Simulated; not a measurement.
## Geometry relaxation of TlIO3

System: TlIO3 (R3m, 5 atoms in the cell).
Method: DFT r2SCAN, scalar-relativistic, plane waves, PAW, no spin polarisation.

The structure derives from a Materials Project entry. It belongs to a series of runs on one base structure; here: volume 18.337 Å³/atom. Figures and captions count atoms from 1; the log counts them from 0 in places.

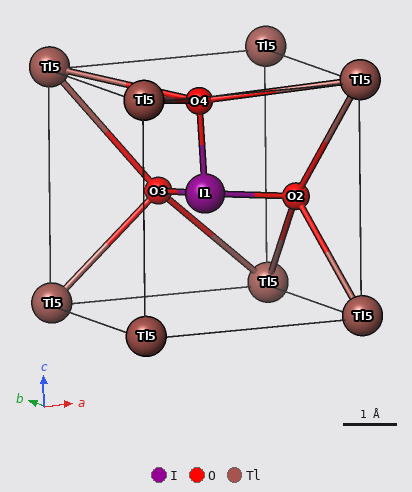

Figure 1. The input geometry (ball-and-stick view of the cell of the calculation, seen slightly off an axis; atoms are numbered from 1 in the order of the input). An atom can appear more than once, as a periodic image.

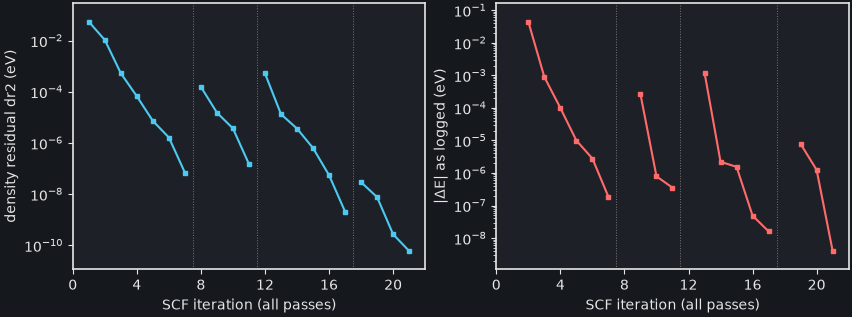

Figure 2. Convergence of the self-consistent field: density residual dr2 and size of the energy change against the SCF iteration. The dotted lines part the SCF passes of the relaxation: geometry steps, rejected trials and re-solves on a re-selected basis. The passes take 7, 4, 6 and 4 iterations.

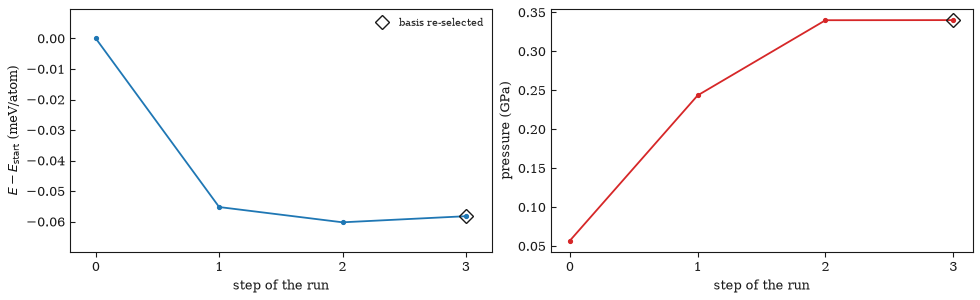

Figure 3. Progress of the relaxation, step by step (the first geometry is step 0 here and step 1 in the log). Tl5 moves most relative to the cell: 0.009 Å. By element the largest moves are Tl 0.009 Å, O 0.003 Å. I stays in place. Distances before and after: O2–Tl5 2.937 → 2.931 Å. The space group stays R3m (No. 160). Over 2 geometry steps the energy falls by 0.1 meV per atom. The largest force component goes from 0.11 to 0.0086 eV/Å. Pressure: 0.06 GPa at the start and 0.34 GPa at the end. A last SCF at the same geometry on a re-selected plane-wave basis shifts the energy by +0.0 meV per atom. (Atoms are counted from 1 in the order of the input.)

The input that produced these results follows, with the program's output.

**The input**
```yaml
crystal:
  lattice:
    - [3.1514443245, 1.819487229, 2.6649539852]
    - [-3.1514443245, 1.819487229, 2.6649539852]
    - [0.0, -3.6389744582, 2.6649539851]
  atoms:
    - { symbol: I, position: [0.5020949814, 0.5020949814, 0.5020949814] }
    - { symbol: O, position: [0.9037608248, 0.4611156835, 0.4611156835] }
    - { symbol: O, position: [0.4611156835, 0.9037608248, 0.4611156835] }
    - { symbol: O, position: [0.4611156835, 0.4611156835, 0.9037608248] }
    - { symbol: Tl, position: [0.0096128368, 0.0096128368, 0.0096128368] }
basis:
  ecutwfc: 500
  ecutrho_ratio: 4
kpoints:
  mp_grid: { grid: [6, 6, 6] }
hamiltonian:
  xc: r2scan
scf:
  occupations: { method: gaussian, width: 0.05 }
output:
  forces: true
  stress: true
  eigenvalues: true
relax:
  f_tol: 0.01
  max_steps: 40
  cell: { stress_tol: 0.1, fix: [volume] }
```

Command:
```bash
dft run input.yaml --threads 4 --pin off --max-ram 8192MiB --backend cpu --events-out ev --progress --plain --runs-dir out
```

**The program's output**
```
Engine: dft, aarch64-unknown-linux-gnu
Pseudopotentials: kind: paw
Pseudopotential: I, paw, valence charge 17, recommended cutoff 500 eV (meta_gga), I.paw
Pseudopotential: O, paw, valence charge 6, recommended cutoff 500 eV (meta_gga), O.paw
Pseudopotential: Tl, paw, valence charge 13, recommended cutoff 500 eV (meta_gga), Tl.paw
Functional definition: r2SCAN
  parameter k0 = 0.174
  parameter k1 = 0.065
  parameter a1 = 4.9479
  exchange = r2scan_x(k0 = k0, k1 = k1, a1 = a1)
  correlation = r2scan_c
Crystal: 5 atoms, lattice volume = 91.685 Å³
Basis set: ecut = 500 eV, 2361 PW (Γ), exchange–correlation on 144×144×144 points (64 copies of the dense FFT grid, shifted against one another)
Bands: 29, of which v1, the nominal top of the filled ones, is band 24 counted from 1 (23 counted from 0)
Symmetry: 6 space group operations
Space group: R3m (ITA 160), of the structure as read, at distance tolerance 4.5e-5 Å
k-points: 32 of 216 (time reversal used)
Non-local potential: I, projectors of the file, l = 0: 2, l = 1: 2, l = 2: 2, l = 3: 2
Non-local potential: O, projectors of the file, l = 0: 2, l = 1: 2, l = 2: 1
Non-local potential: Tl, projectors of the file, l = 0: 2, l = 1: 2, l = 2: 2, l = 3: 1
PAW form: soft (Blöchl's): semilocal exchange-correlation on the pseudo side does not see the compensation charge
PAW frozen core: I, regenerated for the run's functional (the file was generated under x = pbe(κ = 0.804, μ = 0.2195149727645171), c = pbe(β = 0.06672455060314922))
PAW frozen core: O, regenerated for the run's functional (the file was generated under x = pbe(κ = 0.804, μ = 0.2195149727645171), c = pbe(β = 0.06672455060314922))
PAW frozen core: Tl, regenerated for the run's functional (the file was generated under x = pbe(κ = 0.804, μ = 0.2195149727645171), c = pbe(β = 0.06672455060314922))
PAW one-centre angular grid: I, 590 points (default); XC on 160 Gauss nodes
PAW one-centre angular grid: O, 302 points (default); XC on 160 Gauss nodes
PAW one-centre angular grid: Tl, 590 points (default); XC on 160 Gauss nodes
Initial density: superposition of atomic densities (neutral atoms: chi_scale 0, normalization atom), corrected by the library's trained network
Initial wavefunctions: pseudopotential atomic-orbital guess
Functional: x = r2scan, c = r2scan; τ floored in thin density (d = 2e-4 eV/Å³)
SCF iter   1: F=—  HF=-20687.306488 eV  |F-HF|=—  |Δ(HF+E_count)|=         —  Δρ=7.56e-3  dr2=5.41e-2  dr2_τ=2.11e-1  ethr=1.77e-3  ⟨swp⟩=7.5  Hψ=4884  notcnv=0
preconditioner: auto → Resta (q_TF=auto, 2.449 Å⁻¹)  ε∞=4.2  [insulator: Δε(μ)=3.067 eV  Ē_g=13.387 eV  σ=0.050 eV  W_gap=1.00  n_scr=26 (ndim 8)  ℏωp=23.9 eV  f_vac=0.037  D(μ)=0.00/eV (n_scr^D=0)  ε∞_Penn≈4.2]
SCF iter   2: F=—  HF=-20687.350795 eV  |F-HF|=—  |Δ(HF+E_count)|=   4.43e-2  Δρ=4.00e-3  dr2=1.05e-2  dr2_τ=9.81e-4  ethr=1.13e-4  ⟨swp⟩=2.9  Hψ=1970  notcnv=0  defer=32
SCF iter   3: F=—  HF=-20687.349907 eV  |F-HF|=—  |Δ(HF+E_count)|=   8.88e-4  Δρ=8.52e-4  dr2=5.26e-4  dr2_τ=7.31e-5  ethr=2.18e-5  ⟨swp⟩=2.2  Hψ=1510  notcnv=0  defer=32
SCF iter   4: F=—  HF=-20687.350006 eV  |F-HF|=—  |Δ(HF+E_count)|=   9.93e-5  Δρ=3.30e-4  dr2=6.60e-5  dr2_τ=1.33e-5  ethr=1.10e-6  ⟨swp⟩=2.0  Hψ=1671  notcnv=0  defer=32
SCF iter   5: F=—  HF=-20687.350016 eV  |F-HF|=—  |Δ(HF+E_count)|=   9.93e-6  Δρ=1.00e-4  dr2=7.22e-6  dr2_τ=8.40e-7  ethr=1.38e-7  ⟨swp⟩=2.6  Hψ=1478  notcnv=0  defer=32
SCF iter   6: F=—  HF=-20687.350019 eV  |F-HF|=—  |Δ(HF+E_count)|=   2.78e-6  Δρ=3.93e-5  dr2=1.62e-6  dr2_τ=1.21e-7  ethr=1.50e-8  ⟨swp⟩=2.0  Hψ=1650  notcnv=0  defer=32
SCF iter   7: F=-20687.350019 eV  HF=-20687.350019 eV  |F-HF|=3.06e-8  |Δ(HF+E_count)|=   1.85e-7  Δρ=8.56e-6  dr2=6.88e-8  dr2_τ=5.49e-9  ethr=2.08e-10  ⟨swp⟩=9.9  Hψ=4986  notcnv=0
SCF 1 converged in 7 iterations: F = -20687.350019 eV  dr2 = 6.88e-8
  greatest PAW one-centre occupation: 0.999 electrons in one spin orbital (limit 2), on the I atom at site 0 (counted from 0), in its partial waves of l = 2
relax step   1: F+E_penalty+E_count = -20687.35001938 eV  Δ(F+E_penalty+E_count) = +0.000e0 eV  max|allowed force component| = 1.125e-1 eV/Å  Δτ_max = 0.0000 Å  P = +0.057 GPa  Ω = 91.685 Å³  fix = [volume]  reactions: volume +0.057 GPa  (7 SCF iters, dr2 threshold 1.00e-7 eV, accepted)
Initial density: handed on by an earlier stage of this run
Initial wavefunctions: those handed on with the density
iter 1 solved again at ethr=3.18e-7 eV; its pass at ethr=3.10e-3 eV (dr2=1.53e-4 eV) is discarded
SCF iter   1: F=—  HF=-20687.350032 eV  |F-HF|=—  |Δ(HF+E_count)|=         —  Δρ=4.01e-4  dr2=1.54e-4  dr2_τ=5.67e-4  ethr=3.18e-7  ⟨swp⟩=2.9  Hψ=4821  notcnv=0
preconditioner: auto → Resta (q_TF=auto, 2.449 Å⁻¹)  ε∞=4.2  [insulator: Δε(μ)=3.075 eV  Ē_g=13.305 eV  σ=0.050 eV  W_gap=1.00  n_scr=26 (ndim 8)  ℏωp=23.9 eV  f_vac=0.038  D(μ)=0.00/eV (n_scr^D=0)  ε∞_Penn≈4.2]
SCF iter   2: F=—  HF=-20687.350296 eV  |F-HF|=—  |Δ(HF+E_count)|=   2.64e-4  Δρ=1.51e-4  dr2=1.52e-5  dr2_τ=1.26e-6  ethr=3.18e-7  ⟨swp⟩=2.0  Hψ=1408  notcnv=0
SCF iter   3: F=—  HF=-20687.350295 eV  |F-HF|=—  |Δ(HF+E_count)|=   7.88e-7  Δρ=6.74e-5  dr2=3.66e-6  dr2_τ=1.23e-7  ethr=3.17e-8  ⟨swp⟩=2.3  Hψ=1549  notcnv=0
SCF iter   4: F=-20687.350295 eV  HF=-20687.350295 eV  |F-HF|=2.87e-8  |Δ(HF+E_count)|=   3.53e-7  Δρ=1.35e-5  dr2=1.48e-7  dr2_τ=1.70e-8  ethr=1.04e-9  ⟨swp⟩=5.0  Hψ=4816  notcnv=0
SCF 2 converged in 4 iterations: F = -20687.350295 eV  dr2 = 1.48e-7
relax step   2: F+E_penalty+E_count = -20687.35029464 eV  Δ(F+E_penalty+E_count) = -2.753e-4 eV  max|allowed force component| = 2.098e-2 eV/Å  Δτ_max = 0.0025 Å  P = +0.243 GPa  Ω = 91.685 Å³  energy of the carried Pulay correction = +4.374e-16 eV  fix = [volume]  reactions: volume +0.243 GPa  (4 SCF iters, dr2 threshold 5.00e-7 eV, accepted)
iter 1 solved again at ethr=1.01e-6 eV; its pass at ethr=3.10e-3 eV (dr2=4.83e-4 eV) is discarded
SCF iter   1: F=—  HF=-20687.349106 eV  |F-HF|=—  |Δ(HF+E_count)|=         —  Δρ=6.69e-4  dr2=5.17e-4  dr2_τ=1.92e-3  ethr=1.01e-6  ⟨swp⟩=2.0  Hψ=4777  notcnv=0
preconditioner: auto → Resta (q_TF=auto, 2.449 Å⁻¹)  ε∞=4.2  [insulator: Δε(μ)=3.076 eV  Ē_g=13.311 eV  σ=0.050 eV  W_gap=1.00  n_scr=26 (ndim 8)  ℏωp=23.9 eV  f_vac=0.038  D(μ)=0.00/eV (n_scr^D=0)  ε∞_Penn≈4.2]
SCF iter   2: F=—  HF=-20687.350316 eV  |F-HF|=—  |Δ(HF+E_count)|=   1.21e-3  Δρ=2.03e-4  dr2=1.32e-5  dr2_τ=3.55e-6  ethr=1.01e-6  ⟨swp⟩=2.1  Hψ=1411  notcnv=0
SCF iter   3: F=—  HF=-20687.350318 eV  |F-HF|=—  |Δ(HF+E_count)|=   2.21e-6  Δρ=1.02e-4  dr2=3.61e-6  dr2_τ=3.39e-7  ethr=2.75e-8  ⟨swp⟩=2.2  Hψ=1361  notcnv=0
SCF iter   4: F=—  HF=-20687.350320 eV  |F-HF|=—  |Δ(HF+E_count)|=   1.54e-6  Δρ=2.83e-5  dr2=6.25e-7  dr2_τ=9.31e-8  ethr=7.53e-9  ⟨swp⟩=2.0  Hψ=1539  notcnv=0
SCF iter   5: F=—  HF=-20687.350320 eV  |F-HF|=—  |Δ(HF+E_count)|=   4.88e-8  Δρ=8.22e-6  dr2=5.47e-8  dr2_τ=3.24e-9  ethr=1.30e-9  ⟨swp⟩=2.2  Hψ=1559  notcnv=0
SCF iter   6: F=-20687.350320 eV  HF=-20687.350320 eV  |F-HF|=1.08e-9  |Δ(HF+E_count)|=   1.61e-8  Δρ=1.73e-6  dr2=2.06e-9  dr2_τ=1.31e-10  ethr=5.73e-11  ⟨swp⟩=6.2  Hψ=3885  notcnv=0
SCF 3 converged in 6 iterations: F = -20687.350320 eV  dr2 = 2.06e-9
relax step   3: F+E_penalty+E_count = -20687.35031982 eV  Δ(F+E_penalty+E_count) = -2.518e-5 eV  max|allowed force component| = 8.589e-3 eV/Å  Δτ_max = 0.0060 Å  P = +0.340 GPa  Ω = 91.685 Å³  energy of the carried Pulay correction = -1.861e-17 eV  fix = [volume]  reactions: volume +0.340 GPa  (6 SCF iters, dr2 threshold 2.75e-8 eV, accepted)
Initial wavefunctions: pseudopotential atomic-orbital guess (no wavefunctions were taken with the density)
iter 1 solved again at ethr=4.06e-7 eV; its pass at ethr=3.10e-3 eV (dr2=1.95e-4 eV) is discarded
SCF iter   1: F=—  HF=-20687.350301 eV  |F-HF|=—  |Δ(HF+E_count)|=         —  Δρ=4.00e-5  dr2=2.91e-8  dr2_τ=5.27e-9  ethr=4.06e-7  ⟨swp⟩=3.2  Hψ=7405  notcnv=0
eigensolver tolerance schedule: the retry pair's looser diagonalisation over-reported the residual by 6698.85 of it (diagonalisation noise at 7.16 of the residual, at the tolerance the schedule requests for it); recorded, not acted on — ethr = c·dr2/N_el stays at c = 1.0e-1
preconditioner: auto → Resta (q_TF=auto, 2.449 Å⁻¹)  ε∞=4.2  [insulator: Δε(μ)=3.078 eV  Ē_g=13.310 eV  σ=0.050 eV  W_gap=1.00  n_scr=26 (ndim 8)  ℏωp=23.9 eV  f_vac=0.038  D(μ)=0.00/eV (n_scr^D=0)  ε∞_Penn≈4.2]
SCF iter   2: F=—  HF=-20687.350309 eV  |F-HF|=—  |Δ(HF+E_count)|=   7.81e-6  Δρ=2.02e-5  dr2=7.56e-9  dr2_τ=1.74e-7  ethr=6.06e-11  ⟨swp⟩=3.0  Hψ=2227  notcnv=0
SCF iter   3: F=—  HF=-20687.350310 eV  |F-HF|=—  |Δ(HF+E_count)|=   1.24e-6  Δρ=1.21e-6  dr2=2.68e-10  dr2_τ=5.13e-10  ethr=1.57e-11  ⟨swp⟩=2.0  Hψ=1536  notcnv=0
SCF iter   4: F=-20687.350310 eV  HF=-20687.350310 eV  |F-HF|=3.27e-11  |Δ(HF+E_count)|=   4.01e-9  Δρ=2.86e-7  dr2=5.96e-11  dr2_τ=6.19e-12  ethr=1.00e-12  ⟨swp⟩=7.1  Hψ=4210  notcnv=0
SCF 4 converged in 4 iterations: F = -20687.350310 eV  dr2 = 5.96e-11
relax step   4: F+E_penalty+E_count = -20687.35030983 eV  Δ(F+E_penalty+E_count) = +9.989e-6 eV  max|allowed force component| = 8.589e-3 eV/Å  Δτ_max = 0.0000 Å  P = +0.340 GPa  Ω = 91.685 Å³  fix = [volume]  reactions: volume +0.340 GPa  stress off target by 2.10e-2 GPa on what of the cell is left free  SCF on the basis re-selected at this cell (its energy is not comparable with the rows above)  (4 SCF iters)
basis re-selected at this cell: Δ(F+E_penalty+E_count) = +9.989e-6 eV, ΔP = +0.000 GPa vs the last step (what re-selecting the basis moved, of the pressure what is left beyond the Pulay correction that the steps carried, after the strain that the cell walked since its last selection, with what the two solves' SCF thresholds leave and, on support functions, any second-order correction that the steps lacked; it is no measure of the basis error at this ecutwfc). This SCF's stress stands 2.10e-2 GPa from its target on what of the cell is left free (relax.cell.stress_tol is 1.00e-1 GPa) and its largest allowed force component is 8.59e-3 eV/Å (relax.f_tol is 1.00e-2 eV/Å): within both
SCF converged after 4 iterations
Free energy (F): -20687.350310 eV
Harris-Foulkes:  -20687.350310 eV  (|F-HF|=3.27e-11)
Internal energy: -20687.350310 eV  (E = F + TS)
E sigma→0 (E₀):  -20687.350310 eV
Fermi energy:    7.399024 eV
--- Per-component energies (eV) ---
  E_band       = -484.026011
  E_kinetic    = 1049.627718
  E_local      = -4162.539490  (includes V_loc(G=0)·N_el)
  E_nonlocal   = 369.617017
  E_hartree    = 1820.823438
  E_xc         = -559.551062
  E_vxc        = -614.584571  (∫ρ·V_xc dr)
  E_paw        = -15505.753813  (= ΣΔE_a)
  E_vpaw       = -809.558533  (= ΣTr[D̂ρ^β])
  E_aug_tail   = 0.002984  (compensation charges beyond the density's cutoff)
  E_vtau       = 41.762042  (kinetic-family band-sum trace: ∫τ·v_τ [+ j·A + Jᵃ·Aᵃ] dr)
  E_ewald      = -3700.594093
  E_core_change = 1.016991  (= ΣΔE_core)
  E_smearing   = -0.000000  (= −TS)
  E_closure    = -0.000000  (closes the sum)
  Σ components = -20687.350310   (vs F -20687.350310, Δ=0.00e0)
--- Forces (eV/Å), atoms counted from 1 ---
  atom   1  I      0.00000000    -0.00000000     0.00858533
  atom   2  O      0.00732853     0.00423113    -0.00196879
  atom   3  O     -0.00732853     0.00423113    -0.00196879
  atom   4  O      0.00000000    -0.00846226    -0.00196879
  atom   5  Tl    -0.00000000     0.00000000    -0.00269805
  max |Σ_I F_I| component: 1.91e-5 eV/Å
--- Stress (GPa, compression-positive) ---
        0.350625       0.000000       0.000000
        0.000000       0.350625       0.000000
        0.000000       0.000000       0.319121
  P = ⅓ Tr σ = 0.3401 GPa (3.401 kbar)
--- Band table (eV; the first three rows and the last of 32) ---
  k-point 0: bands = ["-42.1201", "-42.1201", "-41.9905", "-41.9905", "-41.9316", "-15.2794", "-12.3584", "-12.3584", "-3.8214", "-3.5683", "-3.5683", "-3.5246", "-3.5246", "-3.5233", "-0.4222", "-0.4065", "-0.4065", "2.9902", "4.0495", "4.0495", "4.2449", "4.2449", "4.3472", "4.6059", "12.7902", "13.0479", "13.0479", "13.4611", "13.4611"]
  k-point 1: bands = ["-42.1201", "-42.1200", "-41.9905", "-41.9905", "-41.9316", "-15.2377", "-12.4203", "-12.3570", "-4.0968", "-3.5720", "-3.5475", "-3.5291", "-3.5264", "-3.5237", "-0.5653", "-0.3754", "0.2909", "2.7359", "3.9097", "4.0581", "4.3109", "4.3220", "4.6167", "4.6599", "12.0959", "12.6068", "12.9421", "13.0147", "13.3829"]
  k-point 2: bands = ["-42.1201", "-42.1198", "-41.9906", "-41.9904", "-41.9316", "-15.1482", "-12.5509", "-12.3542", "-4.4982", "-3.5751", "-3.5574", "-3.5344", "-3.5234", "-3.5099", "-0.4724", "-0.3101", "1.0650", "2.5796", "3.7003", "3.9984", "4.3869", "4.4693", "4.6223", "5.3175", "10.8529", "11.3311", "12.7300", "12.8616", "13.2640"]
  k-point 31: bands = ["-42.1195", "-42.1195", "-41.9903", "-41.9903", "-41.9317", "-14.7714", "-12.6597", "-12.6597", "-6.3211", "-3.5190", "-3.5190", "-3.5000", "-3.4929", "-3.4929", "1.3283", "1.6253", "1.6253", "2.9203", "2.9203", "3.4771", "4.7696", "4.7696", "5.1006", "5.8606", "8.9381", "8.9381", "10.0482", "12.4739", "12.4739"]
--- Relaxed structure (3 steps of the walk, 3 accepted, 1 SCFs on fresh bases) ---
  F+E_penalty+E_count = -20687.35030983 eV   max|allowed force component| = 8.589e-3 eV/Å   (the final SCF, on the basis selected at the relaxed cell)
  cell:  # Å, volume = 91.6853 Å³
    - [3.1493110555904913, 1.818255585649212, 2.6685655617065747]
    - [-3.1493110555904913, 1.818255585649212, 2.6685655617065747]
    - [-1.4444321314530411e-34, -3.636511171471892, 2.6685655615883803]
  atoms:
    - { symbol: I, position: [0.5020785417927633, 0.5020785417927633, 0.5020785417927635] }
    - { symbol: O, position: [0.9032081159684303, 0.46086786868120877, 0.4608678686812086] }
    - { symbol: O, position: [0.46086786868120877, 0.9032081159684303, 0.4608678686812086] }
    - { symbol: O, position: [0.4608678686812086, 0.4608678686812086, 0.9032081159684302] }
    - { symbol: Tl, position: [0.010677614876388589, 0.010677614876388589, 0.01067761487638859] }
```

**Trajectory as extended XYZ (Å, eV, eV/Å), 4 frames, from step=1 to step=4**
```
5
Lattice="3.1514 1.8195 2.6650 -3.1514 1.8195 2.6650 0.0000 -3.6390 2.6650" Properties=species:S:1:pos:R:3:forces:R:3 step=1 energy=-20687.35002 pressure_GPa=0.06
I     0.0000    0.0000    4.0142    0.0000   0.0000   0.1124
O     1.3950    0.8054    4.8662   -0.0535  -0.0309  -0.0387
O    -1.3950    0.8054    4.8662    0.0535  -0.0309  -0.0387
O     0.0000   -1.6108    4.8662    0.0000   0.0618  -0.0387
Tl    0.0000    0.0000    0.0769    0.0000   0.0000   0.0034
5
Lattice="3.1504 1.8189 2.6667 -3.1504 1.8189 2.6667 0.0000 -3.6378 2.6667" Properties=species:S:1:pos:R:3:forces:R:3 step=2 energy=-20687.35030 pressure_GPa=0.24
I     0.0000    0.0000    4.0182    0.0000   0.0000   0.0210
O     1.3943    0.8050    4.8679   -0.0163  -0.0094  -0.0083
O    -1.3943    0.8050    4.8679    0.0163  -0.0094  -0.0083
O     0.0000   -1.6100    4.8679    0.0000   0.0188  -0.0083
Tl    0.0000    0.0000    0.0794    0.0000   0.0000   0.0038
5
Lattice="3.1493 1.8183 2.6686 -3.1493 1.8183 2.6686 0.0000 -3.6365 2.6686" Properties=species:S:1:pos:R:3:forces:R:3 step=3 energy=-20687.35032 pressure_GPa=0.34
I     0.0000    0.0000    4.0195    0.0000   0.0000   0.0086
O     1.3931    0.8043    4.8700    0.0073   0.0042  -0.0020
O    -1.3931    0.8043    4.8700   -0.0073   0.0042  -0.0020
O     0.0000   -1.6086    4.8700    0.0000  -0.0085  -0.0020
Tl    0.0000    0.0000    0.0855    0.0000   0.0000  -0.0027
5
Lattice="3.1493 1.8183 2.6686 -3.1493 1.8183 2.6686 0.0000 -3.6365 2.6686" Properties=species:S:1:pos:R:3:forces:R:3 step=4 energy=-20687.35031 pressure_GPa=0.34
I     0.0000    0.0000    4.0195    0.0000   0.0000   0.0086
O     1.3931    0.8043    4.8700    0.0073   0.0042  -0.0020
O    -1.3931    0.8043    4.8700   -0.0073   0.0042  -0.0020
O     0.0000   -1.6086    4.8700    0.0000  -0.0085  -0.0020
Tl    0.0000    0.0000    0.0855    0.0000   0.0000  -0.0027
```

**Key numbers**

- outcome: converged
- space group (tolerance 0.01 Å): R3m (160)
- electrons treated: 48
- free energy: −20687.3503 eV
- Fermi energy: 7.399 eV
- gap on the k-point mesh: 3.08 eV
- pressure: 0.34 GPa
- final volume: 91.69 Å³
- largest force (length of the vector) at the end: 0.009 eV/Å
- final cell: a = 4.511 Å, b = 4.511 Å, c = 4.511 Å, α = 88.57°, β = 88.57°, γ = 88.57°
- hardware: 4 threads of Arm Neoverse V1, 24 GiB of memory available, shared host
- wall time: 25 s (CPU time 97 s)
- peak memory: 0.59 GiB

Spin–orbit coupling is left out, which matters for Tl.
